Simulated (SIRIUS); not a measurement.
# SiO2 (Imma) in SIRIUS: reference runs

Reference runs on SiO2: the cell as given.

All numbers are computed with SIRIUS 7.12.0; they aren't measurements. Logs are shortened: lines on timing, memory, paths and dates and some standing lists are left out, and cuts for length are marked. The log counts tension as positive stress, the text compression.

## Step 1: The crystal as given

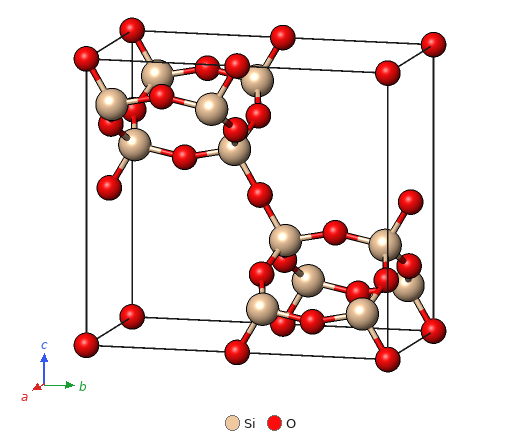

The structure, seen slightly off an axis (silicon light orange, oxygen red).

The cell comes from a database or a generator and needn't be the stable form of this composition.

## Step 2: Single point, PBE

The input, sirius.json:

```json
{
  "control": {
    "processing_unit": "cpu",
    "verbosity": 2,
    "num_bands_to_print": 44,
    "print_forces": true,
    "print_stress": true
  },
  "parameters": {
    "electronic_structure_method": "pseudopotential",
    "xc_functionals": ["XC_GGA_X_PBE", "XC_GGA_C_PBE"],
    "gk_cutoff": 9.2,
    "pw_cutoff": 18.4,
    "ngridk": [6, 6, 6],
    "shiftk": [0, 0, 0],
    "smearing": "fermi_dirac",
    "smearing_width": 0.0018374661,
    "num_bands": 44,
    "num_mag_dims": 0,
    "num_dft_iter": 100,
    "energy_tol": 1e-08,
    "density_tol": 1e-06
  },
  "iterative_solver": {
    "type": "davidson",
    "min_tolerance": 1e-10
  },
  "mixer": {
    "type": "anderson",
    "beta": 0.7,
    "max_history": 8
  },
  "settings": {
    "tol_ne": 1e-10,
    "pseudo_grid_cutoff": 6.5
  },
  "unit_cell": {
    "lattice_vectors": [
      [-4.957387442145, 9.026755889296, 8.393548764922],
      [4.957387442145, -9.026755889296, 8.393548764922],
      [4.957387442145, 9.026755889296, -8.393548764922]
    ],
    "atom_coordinate_units": "lattice",
    "atom_types": ["Si", "O"],
    "atom_files": {
      "Si": "Si.json",
      "O": "O.json"
    },
    "atoms": {
      "Si": [
        [0.26034098, 0.84494489, 0.41539609],
        [0.0704512, 0.15505511, 0.91539609],
        [0.73965902, 0.15505511, 0.58460391],
        [0.9295488, 0.84494489, 0.08460391]
      ],
      "O": [
        [0.5, 0.0, 0.5],
        [0.0, 0.0, 0.0],
        [0.79317541, 0.0, 0.29317541],
        [0.20682459, 0.5, 0.20682459],
        [0.20682459, 0.0, 0.70682459],
        [0.79317541, 0.5, 0.79317541],
        [0.86931113, 0.11931113, 0.75],
        [0.13068887, 0.88068887, 0.25]
      ]
    }
  }
}
```

Potentials or basis: PseudoDojo 0.4.1 PBE standard (scalar relativistic).

On the command line:

```bash
> upf_to_json Si.upf
> upf_to_json O.upf
> OMP_NUM_THREADS=4 sirius.scf --input=sirius.json --output=out.json --task=0
```

The log of the run:

```text
[info] SIRIUS version : 7.12.0
[info] number of MPI ranks           : 1
[info] MPI grid                      : 1 1
[info] maximum number of OMP threads : 4
[fft] FFT context for density and potential
[fft] =====================================
[fft]   comm size                             : 1
[fft]   plane wave cutoff                     : 18.4
[fft]   grid size                             : 80 80 80   total : 512000
[fft]   grid limits                           : -39 40   -39 40   -39 40
[fft]   number of G-vectors within the cutoff : 78991
[fft]   local number of G-vectors             : 78991
[fft]   number of G-shells                    : 20856
[fft] FFT context for coarse grid
[fft] =====================================
[fft]   comm size                             : 1
[fft]   plane wave cutoff                     : 18.4
[fft]   grid size                             : 80 80 80   total : 512000
[fft]   grid limits                           : -39 40   -39 40   -39 40
[fft]   number of G-vectors within the cutoff : 78991
[fft]   local number of G-vectors             : 78991
[fft]   number of G-shells                    : 20856
[unit cell] lattice vectors
[unit cell]   a1 :      -4.9573874421      9.0267558893      8.3935487649
[unit cell]   a2 :       4.9573874421     -9.0267558893      8.3935487649
[unit cell]   a3 :       4.9573874421      9.0267558893     -8.3935487649
[unit cell] reciprocal lattice vectors
[unit cell]   b1 :       0.0000000000      0.3480311966      0.3742865791
[unit cell]   b2 :       0.6337194117      0.0000000000      0.3742865791
[unit cell]   b3 :       0.6337194117      0.3480311966      0.0000000000
[unit cell] unit cell volume :      1502.41589477 [a.u.^3]
[unit cell] 1/sqrt(omega)    :         0.02579912
[unit cell] MT volume        :         0.00000000 ( 0.00%)
[unit cell] IT volume        :      1502.41589477 (100.00%)
[unit cell] number of atom types : 2
[unit cell] type id : 0 symbol : Si mt_radius :  15.090000 num_atoms : 4
[unit cell] type id : 1 symbol :  O mt_radius :   9.350000 num_atoms : 8
[unit cell] total number of atoms : 12
[unit cell] number of symmetry classes : 4
[unit cell] number of PAW atoms : 0
[unit cell] atom id  type id  class id             position                      vector_field
[unit cell] ------------------------------------------------------------------------------------------
[unit cell]      0        0        0      0.26034   0.84494   0.41540      0.00000   0.00000   0.00000
[unit cell]      1        0        0      0.07045   0.15506   0.91540      0.00000   0.00000   0.00000
[unit cell]      2        0        0      0.73966   0.15506   0.58460      0.00000   0.00000   0.00000
[unit cell]      3        0        0      0.92955   0.84494   0.08460      0.00000   0.00000   0.00000
[unit cell]      4        1        1      0.50000   0.00000   0.50000      0.00000   0.00000   0.00000
[unit cell]      5        1        1      0.00000   0.00000   0.00000      0.00000   0.00000   0.00000
[unit cell]      6        1        2      0.79318   0.00000   0.29318      0.00000   0.00000   0.00000
[unit cell]      7        1        2      0.20682   0.50000   0.20682      0.00000   0.00000   0.00000
[unit cell]      8        1        2      0.20682   0.00000   0.70682      0.00000   0.00000   0.00000
[unit cell]      9        1        2      0.79318   0.50000   0.79318      0.00000   0.00000   0.00000
[unit cell]     10        1        3      0.86931   0.11931   0.75000      0.00000   0.00000   0.00000
[unit cell]     11        1        3      0.13069   0.88069   0.25000      0.00000   0.00000   0.00000
[unit cell] atom id         position (Cartesian, a.u.)
[unit cell] ---------------------------------------------
[unit cell]      0       4.957387   -1.527398    5.790624
[unit cell]      1       4.957387    7.499358   -5.790624
[unit cell]      2       0.000000   10.554154    2.602925
[unit cell]      3      -0.000000    1.527398   14.184172
[unit cell]      4       0.000000    9.026756    0.000000
[unit cell]      5       0.000000    0.000000    0.000000
[unit cell]      6      -2.478694    9.806224    4.196774
[unit cell]      7       2.478694   -0.779468    4.196774
[unit cell]      8       2.478694    8.247288   -4.196774
[unit cell]      9       2.478694    9.806224    4.196774
[unit cell]     10      -0.000000   13.540134    2.002888
[unit cell]     11       4.957387   -4.513378    6.390661
[unit cell] class id : 0 atom id : 0 1 2 3
[unit cell] class id : 1 atom id : 4 5
[unit cell] class id : 2 atom id : 6 7 8 9
[unit cell] class id : 3 atom id : 10 11
[unit cell] minimum bond length:     3.017973
[unit cell] total number of pseudo wave-functions: 48
[sym] space group number   : 74
[sym] international symbol : Imma
[sym] Hall symbol          : -I 2b 2
[sym] space group transformation matrix :
[... 380 lines left out ...]
[find] --------------------------------------------------------------------------------
[find] total charge          : 64.000000
[find] Energy
[find] --------------------------------------------------------------------------------
[find] valence_eval_sum               :     -17.79492790
[find] <rho|V^{XC}>                   :     -44.97972744
[find] <rho|E^{XC}>                   :     -40.49145105
[find] <mag|B^{XC}>                   :       0.00000000
[find] <rho|V^{H}>                    :     173.97903157
[find] one-electron contribution      :    -146.79423203 (Ha),    -293.58846406 (Ry)
[find] hartree contribution           :      86.98951579
[find] xc contribution                :     -40.49145105
[find] ewald contribution             :     -49.51578139
[find] PAW contribution               :       0.00000000
[find] smearing (-TS)                 :       0.00000000
[find] SCF correction                 :       0.00000542
[find] Total energy                   :    -149.81194327 (Ha),    -299.62388653 (Ry)
[find] Free energy (E-TS)             :    -149.81194327 (Ha),    -299.62388653 (Ry)
[find] band gap (eV)                  :       5.52580129
[find] Efermi                         :       0.11363319
[ground_state] === stress tensor components [kbar] ===
[ground_state] === stress_kin ===
[ground_state] -12820.858166    0.000000    0.000000
[ground_state]     0.000000-12819.821760    0.000000
[ground_state]     0.000000    0.000000-12813.541948
[ground_state] === stress_har ===
[ground_state] -7629.292750    0.000000    0.000000
[ground_state]     0.000000-4621.165218    0.000000
[ground_state]     0.000000    0.000000-4784.236540
[ground_state] === stress_ewald ===
[ground_state]   936.734173    0.000000    0.000000
[ground_state]     0.000000 4483.720845    0.000000
[ground_state]     0.000000    0.000000 4275.957264
[ground_state] === stress_vloc ===
[ground_state] 13718.685996    0.000000    0.000000
[ground_state]     0.000000 7156.077249    0.000000
[ground_state]     0.000000    0.000000 7525.641446
[ground_state] === stress_xc ===
[ground_state]   991.276736    0.000000    0.000000
[ground_state]     0.000000  991.312521    0.000000
[ground_state]     0.000000    0.000000  991.364246
[ground_state] === stress_core ===
[ground_state]  1356.542133   -0.000000    0.000000
[ground_state]    -0.000000 1355.792228    0.000000
[ground_state]     0.000000    0.000000 1356.614297
[ground_state] === stress_nonloc ===
[ground_state]  3416.130325   -0.000000    0.000000
[ground_state]    -0.000000 3424.073772    0.000000
[ground_state]     0.000000    0.000000 3417.139929
[ground_state] === stress_us_nl ===
[ground_state]  3416.130325   -0.000000    0.000000
[ground_state]    -0.000000 3424.073772    0.000000
[ground_state]     0.000000    0.000000 3417.139929
[ground_state] === stress_total ===
[ground_state]   -30.781551   -0.000000    0.000000
[ground_state]    -0.000000  -30.010362    0.000000
[ground_state]     0.000000    0.000000  -31.061305
[ground_state] ==== total Forces in Ha/bohr =====
[ground_state] atom:    0, force:      -0.0000000     -0.0013224     -0.0007207
[ground_state] atom:    1, force:      -0.0000000     -0.0013224      0.0007207
[ground_state] atom:    2, force:       0.0000000      0.0013224      0.0007207
[ground_state] atom:    3, force:       0.0000000      0.0013224     -0.0007207
[ground_state] atom:    4, force:       0.0000000      0.0000000      0.0000000
[ground_state] atom:    5, force:       0.0000000      0.0000000      0.0000000
[ground_state] atom:    6, force:      -0.0000000     -0.0051140      0.0000000
[ground_state] atom:    7, force:      -0.0000000      0.0051140     -0.0000000
[ground_state] atom:    8, force:      -0.0000000      0.0051140     -0.0000000
[ground_state] atom:    9, force:       0.0000000     -0.0051140     -0.0000000
[ground_state] atom:   10, force:       0.0000000      0.0000000     -0.0042599
[ground_state] atom:   11, force:       0.0000000     -0.0000000      0.0042599
[ground_state] ==== ultrasoft contribution from Qij =====
[ground_state] atom:    0, force:       0.0000000      0.0000000      0.0000000
[ground_state] atom:    1, force:       0.0000000      0.0000000      0.0000000
[ground_state] atom:    2, force:       0.0000000      0.0000000      0.0000000
[ground_state] atom:    3, force:       0.0000000      0.0000000      0.0000000
[ground_state] atom:    4, force:       0.0000000      0.0000000      0.0000000
[ground_state] atom:    5, force:       0.0000000      0.0000000      0.0000000
[ground_state] atom:    6, force:       0.0000000      0.0000000      0.0000000
[ground_state] atom:    7, force:       0.0000000      0.0000000      0.0000000
[ground_state] atom:    8, force:       0.0000000      0.0000000      0.0000000
[ground_state] atom:    9, force:       0.0000000      0.0000000      0.0000000
[ground_state] atom:   10, force:       0.0000000      0.0000000      0.0000000
[ground_state] atom:   11, force:       0.0000000      0.0000000      0.0000000
[ground_state] ==== non-local contribution from Beta-projector =====
[ground_state] atom:    0, force:      -0.0000000      0.0087197      0.0073378
[ground_state] atom:    1, force:       0.0000000      0.0087197     -0.0073378
[ground_state] atom:    2, force:       0.0000000     -0.0087197     -0.0073378
[ground_state] atom:    3, force:       0.0000000     -0.0087197      0.0073378
[ground_state] atom:    4, force:       0.0000000      0.0000000      0.0000000
[ground_state] atom:    5, force:       0.0000000      0.0000000      0.0000000
[ground_state] atom:    6, force:      -0.0000000      0.3622471      0.0000000
[ground_state] atom:    7, force:      -0.0000000     -0.3622471      0.0000000
[ground_state] atom:    8, force:      -0.0000000     -0.3622471      0.0000000
[ground_state] atom:    9, force:       0.0000000      0.3622471      0.0000000
[ground_state] atom:   10, force:       0.0000000      0.0000000      0.2940789
[ground_state] atom:   11, force:       0.0000000     -0.0000000     -0.2940789
[ground_state] ==== contribution from local potential =====
[ground_state] atom:    0, force:       0.0000000     -0.6981567     -0.3393536
[ground_state] atom:    1, force:      -0.0000000     -0.6981567      0.3393536
[ground_state] atom:    2, force:      -0.0000000      0.6981567      0.3393536
[ground_state] atom:    3, force:       0.0000000      0.6981567     -0.3393536
[ground_state] atom:    4, force:       0.0000000      0.0000000      0.0000000
[ground_state] atom:    5, force:       0.0000000      0.0000000      0.0000000
[ground_state] atom:    6, force:       0.0000000      2.9846794      0.0000000
[ground_state] atom:    7, force:      -0.0000000     -2.9846794     -0.0000000
[ground_state] atom:    8, force:       0.0000000     -2.9846794     -0.0000000
[ground_state] atom:    9, force:       0.0000000      2.9846794     -0.0000000
[ground_state] atom:   10, force:       0.0000000      0.0000000      2.6871699
[ground_state] atom:   11, force:       0.0000000      0.0000000     -2.6871699
[ground_state] ==== contribution from core density =====
[ground_state] atom:    0, force:       0.0000000     -0.0005577     -0.0003366
[ground_state] atom:    1, force:      -0.0000000     -0.0005577      0.0003366
[ground_state] atom:    2, force:       0.0000000      0.0005577      0.0003366
[ground_state] atom:    3, force:       0.0000000      0.0005577     -0.0003366
[ground_state] atom:    4, force:       0.0000000      0.0000000      0.0000000
[ground_state] atom:    5, force:       0.0000000      0.0000000      0.0000000
[ground_state] atom:    6, force:      -0.0000000     -0.0089957     -0.0000000
[ground_state] atom:    7, force:      -0.0000000      0.0089957      0.0000000
[ground_state] atom:    8, force:       0.0000000      0.0089957      0.0000000
[ground_state] atom:    9, force:       0.0000000     -0.0089957      0.0000000
[ground_state] atom:   10, force:       0.0000000      0.0000000     -0.0073657
[ground_state] atom:   11, force:       0.0000000      0.0000000      0.0073657
[ground_state] ==== Ewald forces from ions =====
[ground_state] atom:    0, force:      -0.0000000      0.6886723      0.3316318
[ground_state] atom:    1, force:      -0.0000000      0.6886723     -0.3316318
[ground_state] atom:    2, force:       0.0000000     -0.6886723     -0.3316318
[ground_state] atom:    3, force:       0.0000000     -0.6886723      0.3316318
[ground_state] atom:    4, force:       0.0000000      0.0000000      0.0000000
[ground_state] atom:    5, force:       0.0000000      0.0000000      0.0000000
[ground_state] atom:    6, force:      -0.0000000     -3.3430448     -0.0000000
[ground_state] atom:    7, force:       0.0000000      3.3430448     -0.0000000
[ground_state] atom:    8, force:       0.0000000      3.3430448      0.0000000
[ground_state] atom:    9, force:       0.0000000     -3.3430448      0.0000000
[ground_state] atom:   10, force:       0.0000000      0.0000000     -2.9781430
[ground_state] atom:   11, force:       0.0000000      0.0000000      2.9781430
[~DFT_ground_state] local op. applied: 85886
[~DFT_ground_state] evp. work count: 8007.28
[~DFT_ground_state] number of iterative solver steps: 3439
```

Wall time 6.3 min (4 threads of Intel Xeon Platinum 8488C (Sapphire Rapids), shared host); peak memory 4.3 GiB.

Results:

```yaml
Free_energy: -4076.5907 eV
Pressure: 3.1 GPa
Largest_force: 0.263 eV/Å
Band_gap_on_the_k_mesh: 5.53 eV
```

Forces in eV/Å, atoms in the order of the input:
```
Si   0.000 -0.068 -0.037
Si   0.000 -0.068  0.037
Si   0.000  0.068  0.037
Si   0.000  0.068 -0.037
O    0.000  0.000  0.000
O    0.000  0.000  0.000
O    0.000 -0.263  0.000
O    0.000  0.263  0.000
O    0.000  0.263  0.000
O    0.000 -0.263  0.000
O    0.000  0.000 -0.219
O    0.000  0.000  0.219
```

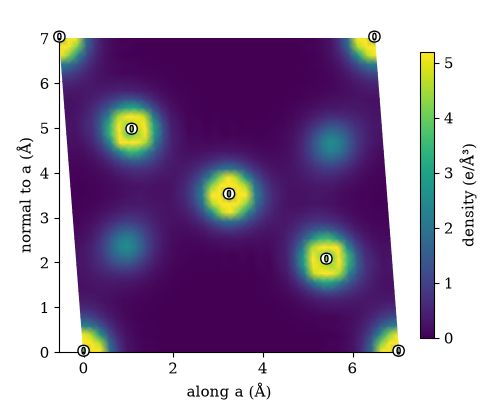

Electron density as the program wrote it (valence pseudo-density with augmentation) in the ac plane at y = 0.000 (fractional), which holds O.

A k mesh can miss the band edges. A hybrid or GW would open this gap; PBE tends to underestimate it.
